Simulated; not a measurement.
HfB$_{2}$: band-structure calculation

System: HfB$_{2}$ (P6/mmm, 3 atoms in the cell).
Method: DFT, PBEsol, all-electron LAPW, scalar-relativistic, no spin polarisation.

The structure derives from an entry of the Crystallography Open Database. It belongs to a series of runs on one base structure; here: volume scaled by 1.01. Figures and captions count atoms from 1; the log counts them from 0 in places.

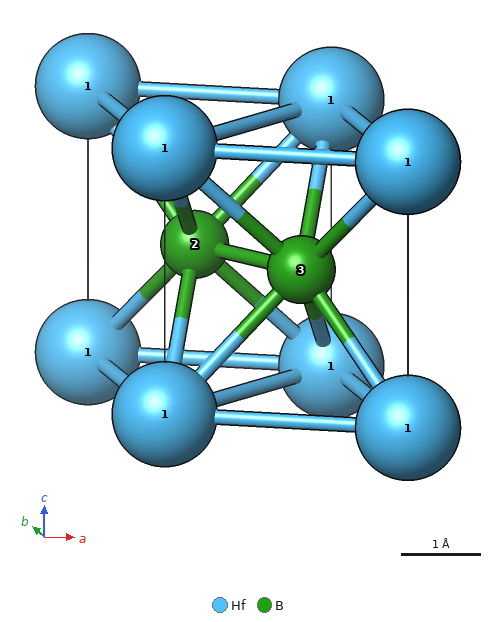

Figure 1. The structure as given in the input (ball-and-stick view of the cell of the calculation, seen slightly off an axis; atoms are numbered from 1 in the order of the input). An atom can appear more than once, as a periodic image. Near neighbours in the periodic cell (some may lie outside the picture): Hf has 12 B at 2.52 Å and 6 Hf at 3.15 Å; B has 3 B at 1.82 Å and 6 Hf at 2.52 Å.

### Summary

| quantity | value |
| --- | --- |
| outcome | converged |
| space group (tolerance 0.01 Å) | P6/mmm (191) |
| electrons in bands | 52 |
| free energy | −411476.0553 eV |
| Fermi energy | 20.646 eV |
| pressure | −6.70 GPa |
| electronic character | metal |
| largest force (length of the vector) | under 0.001 eV/Å |
| hardware | 1 thread of Intel Xeon (Granite Rapids), 64 GiB of memory available, shared host |
| wall time | 19 s |
| peak memory | 0.56 GiB |

### Remarks

Spin–orbit coupling is left out, which matters for Hf. The cell is under a tension of 6.7 GPa at this level, so it is not at its volume of zero pressure.

### The input
```yaml
crystal:
  lattice:
    - [3.1504320712, 0.0, 0.0]
    - [-1.5752160356, 2.7283542065, 0.0]
    - [0.0, 0.0, 3.4915615467]
  atoms:
    - { symbol: Hf, position: [0.0, 0.0, 0.0] }
    - { symbol: B, position: [0.3333333333, 0.6666666667, 0.5] }
    - { symbol: B, position: [0.6666666667, 0.3333333333, 0.5] }
kpoints:
  mp_grid: { grid: [13, 13, 11] }
  band_path:
    path:
      - [0.0, 0.0, 0.0]
      - [0.5, 0.0, 0.0]
      - [0.3333333333, 0.3333333333, 0.0]
      - [0.0, 0.0, 0.0]
      - [0.0, 0.0, 0.5]
      - [0.5, 0.0, 0.5]
      - [0.3333333333, 0.3333333333, 0.5]
      - [0.0, 0.0, 0.5]
      - [0.5, 0.0, 0.5]
    npoints: 5
scf:
  occupations: { method: fermi_dirac, width: 0.05 }
hamiltonian:
  xc: pbesol
  pseudopotentials: { kind: all_electron, lapw: { basis_error: 0.0005 } }
output:
  forces: true
  stress: true
  eigenvalues: true
```

Launched with:
```bash
dft run input.yaml --threads 1 --pin off --max-ram 6144MiB --backend cpu --events-out ev --progress --plain --runs-dir out
```

### Output
```
LAPW: plane waves up to 9.065 Å⁻¹, error target 5.0e-4 eV per atom; small_component_spin mean_spin; B in spheres of 0.909 Å, 5 of its electrons in bands, Dirac shells []; Hf in spheres of 1.391 Å, 42 of its electrons in bands, Dirac shells [] (how accurate: hamiltonian.pseudopotentials.lapw.basis_error, Limitations)
Engine: dft, x86_64-unknown-linux-gnu
Pseudopotentials: kind: all_electron
Pseudopotential: Hf, LAPW, valence charge 42, lapw/all_electron/scalar/gaussian/Hf, Koelling and Harmon's equation, gaussian nucleus
Pseudopotential: B, LAPW, valence charge 5, lapw/all_electron/scalar/gaussian/B, Koelling and Harmon's equation, gaussian nucleus
Functional definition: PBEsol
  exchange = pbesol_x
  correlation = pbesol_c
Crystal: 3 atoms, lattice volume = 30.012 Å³
Basis set: ecut = 313.0854590764258 eV, 389 PW (Γ), exchange–correlation at level 2
Bands: 32, of which v1, the nominal top of the filled ones, is band 26 counted from 1 (25 counted from 0)
Symmetry: 24 space group operations
Space group: P6/mmm (ITA 191), of the structure as read, at distance tolerance 3.1e-5 Å
k-points: 126 of 1859
Non-local potential: Hf, projectors of the file, none
Non-local potential: B, projectors of the file, none
Initial density: superposition of atomic densities (chi_scale 0.1, normalization cell, long waves kept (reshape's long-wave potential 0.00 eV rms))
Initial wavefunctions: plane waves of lowest kinetic energy (no species holds an atomic orbital)
Functional: x = pbesol(κ = 0.804, μ = 0.12345679012345678), c = pbesol(β = 0.046)
iter 1 solved again at ethr=6.04e-3 eV; its pass at ethr=1.00e-1 eV (dr2=3.14e0 eV) is discarded
SCF iter   1: F=—  HF=-411477.346658 eV  |F-HF|=—  |Δ(HF+E_count)|=         —  Δρ=7.41e-2  dr2=3.14e0  ethr=6.04e-3  ⟨swp⟩=2.0  Hψ=25032  notcnv=0
preconditioner: auto → Kerker (q_TF=auto, 2.990 Å⁻¹)  [metal: Δε(μ)=0.053 eV  Ē_g=17.520 eV  σ=0.050 eV  W_gap=0.25  n_scr=20 (ndim 8)  ℏωp=37.1 eV  f_vac=0.000  D(μ)=0.40/eV (n_scr^D=0)]
SCF iter   2: F=—  HF=-411476.353154 eV  |F-HF|=—  |Δ(HF+E_count)|=   9.94e-1  Δρ=3.82e-2  dr2=8.53e-1  ethr=6.04e-3  ⟨swp⟩=2.4  Hψ=11617  notcnv=0
preconditioner: auto → Resta (q_TF=auto, 2.990 Å⁻¹)  ε∞=4.9  [insulator: Δε(μ)=0.153 eV  Ē_g=18.689 eV  σ=0.050 eV  W_gap=0.50  n_scr=20 (ndim 8)  ℏωp=37.1 eV  f_vac=0.000  D(μ)=0.25/eV (n_scr^D=0)  ε∞_Penn≈4.9]
SCF iter   3: F=—  HF=-411476.155750 eV  |F-HF|=—  |Δ(HF+E_count)|=   1.97e-1  Δρ=1.77e-2  dr2=1.83e-1  ethr=1.64e-3  ⟨swp⟩=2.7  Hψ=11637  notcnv=0
SCF iter   4: F=—  HF=-411476.062993 eV  |F-HF|=—  |Δ(HF+E_count)|=         —  Δρ=7.70e-3  dr2=3.02e-2  ethr=3.52e-4  ⟨swp⟩=2.2  Hψ=12243  notcnv=0
the basis was enlarged: its passes take 304.8 KiB over the memory plan, 1 of 1 planned eigensolver slots
SCF iter   5: F=—  HF=-411476.055841 eV  |F-HF|=—  |Δ(HF+E_count)|=   7.15e-3  Δρ=2.57e-3  dr2=3.17e-3  ethr=5.80e-5  ⟨swp⟩=2.0  Hψ=11542  notcnv=0
iter 6 solved again at ethr=4.78e-7 eV; its pass at ethr=6.10e-6 eV (dr2=2.49e-4 eV) is discarded
SCF iter   6: F=—  HF=-411476.055300 eV  |F-HF|=—  |Δ(HF+E_count)|=   5.41e-4  Δρ=7.25e-4  dr2=2.48e-4  ethr=4.78e-7  ⟨swp⟩=2.0  Hψ=19684  notcnv=0
SCF iter   7: F=—  HF=-411476.055284 eV  |F-HF|=—  |Δ(HF+E_count)|=   1.65e-5  Δρ=9.55e-5  dr2=3.01e-6  ethr=4.77e-7  ⟨swp⟩=2.0  Hψ=11482  notcnv=0
SCF iter   8: F=—  HF=-411476.055283 eV  |F-HF|=—  |Δ(HF+E_count)|=   1.07e-6  Δρ=1.87e-5  dr2=1.01e-7  ethr=5.78e-9  ⟨swp⟩=3.0  Hψ=11904  notcnv=0
SCF iter   9: F=-411476.055283 eV  HF=-411476.055283 eV  |F-HF|=1.28e-9  |Δ(HF+E_count)|=   1.29e-8  Δρ=4.69e-6  dr2=6.70e-9  ethr=1.94e-10  ⟨swp⟩=2.0  Hψ=11480  notcnv=0
SCF 1 converged in 9 iterations: F = -411476.055283 eV  dr2 = 6.70e-9
NSCF: frozen V_eff on 41 k-points
SCF converged after 9 iterations
Free energy (F): -411476.055283 eV
Harris-Foulkes:  -411476.055283 eV  (|F-HF|=1.28e-9)
Internal energy: -411476.053712 eV  (E = F + TS)
E sigma→0 (E₀):  -411476.054497 eV
Entropy (-TS):   -0.001571 eV (-0.524 meV/atom)
Fermi energy:    20.646262 eV
--- Per-component energies (eV) ---
  E_band       = -4395.140431
  E_kinetic    = 457639.727081
  E_xc         = -8508.581609
  E_electrostatic = -860607.199184  (all electrons and nuclei)
  E_smearing   = -0.001571  (= −TS)
  E_closure    = 0.000000  (closes the sum)
  E_atoms      = -411450.748255  (free atoms, spherical and without spin; not in F)
  Σ components = -411476.055283   (vs F -411476.055283, Δ=0.00e0)
  Basis errors (estimates in eV, not in F): energy 2.2e-4 per atom: plane waves 1.9e-4 (1.0e-4 summed), levels above the bands 1.8e-46, relativity 1.3e-8, radial functions 2.5e-5, core shells 6.7e-8; eigenvalues (radial functions only) 1.5e-6; not estimated: angular momenta, meshes, grids; target (lapw.basis_error) 5.0e-4; muffin-tin radii B 0.909 Å, Hf 1.391 Å
--- Forces (eV/Å), atoms counted from 1 ---
  atom   1  Hf     0.00000000    -0.00000000     0.00000000
  atom   2  B      0.00000000    -0.00000000    -0.00000000
  atom   3  B      0.00000000     0.00000000     0.00000000
  max |Σ_I F_I| component: 3.70e-17 eV/Å
--- Stress (GPa, compression-positive) ---
       -6.367705      -0.000000      -0.000000
       -0.000000      -6.367705      -0.000000
       -0.000000      -0.000000      -7.360944
  P = ⅓ Tr σ = -6.6988 GPa (-66.988 kbar)
--- Band table (eV; the first three rows and the last of 126) ---
  k-point 0: bands = ["-352.3849", "-352.3571", "-352.3571", "-180.4583", "-180.4535", "-180.4535", "-180.4301", "-180.4301", "-151.8888", "-151.8782", "-41.2010", "-10.0674", "-9.5914", "-9.5914", "6.9077", "8.8132", "8.8317", "8.8443", "8.8443", "8.8474", "8.8474", "8.9386", "17.5448", "17.6853", "17.6853", "17.8574", "24.4891", "24.4891", "25.1459", "25.1459", "25.5439", "25.5439"]
  k-point 1: bands = ["-352.3849", "-352.3571", "-352.3571", "-180.4583", "-180.4535", "-180.4535", "-180.4301", "-180.4301", "-151.8888", "-151.8782", "-41.2004", "-10.0892", "-9.5899", "-9.5899", "7.0373", "8.8120", "8.8317", "8.8457", "8.8457", "8.8459", "8.8459", "8.9386", "16.5354", "17.7701", "17.7701", "18.8184", "23.5982", "23.5982", "24.8674", "24.8674", "25.6043", "26.6358"]
  k-point 2: bands = ["-352.3849", "-352.3571", "-352.3571", "-180.4583", "-180.4535", "-180.4535", "-180.4301", "-180.4301", "-151.8888", "-151.8782", "-41.1990", "-10.1471", "-9.5856", "-9.5856", "7.4098", "8.8092", "8.8316", "8.8413", "8.8413", "8.8504", "8.8504", "8.9386", "15.3498", "18.0200", "18.0200", "19.8928", "22.5506", "22.5506", "24.1500", "24.1500", "25.6238", "28.1440"]
  k-point 125: bands = ["-352.3849", "-352.3571", "-352.3571", "-180.4583", "-180.4535", "-180.4535", "-180.4301", "-180.4301", "-151.8840", "-151.8830", "-41.1423", "-10.1413", "-10.1217", "-10.0140", "8.8201", "8.8278", "8.8379", "8.8427", "8.8434", "8.8606", "8.9126", "11.1963", "11.9523", "15.0626", "17.3548", "17.3957", "24.9449", "25.9222", "27.0263", "27.1532", "27.8908", "27.9669"]
```

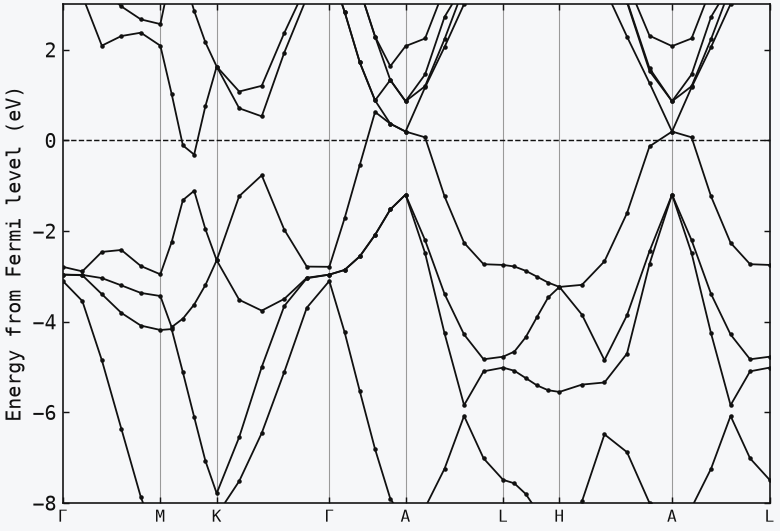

Figure 2. Band structure along Γ–M–K–Γ–A–L–H–A–L, with energies from the Fermi level. Bands cross the Fermi level: a metal at this level of theory.
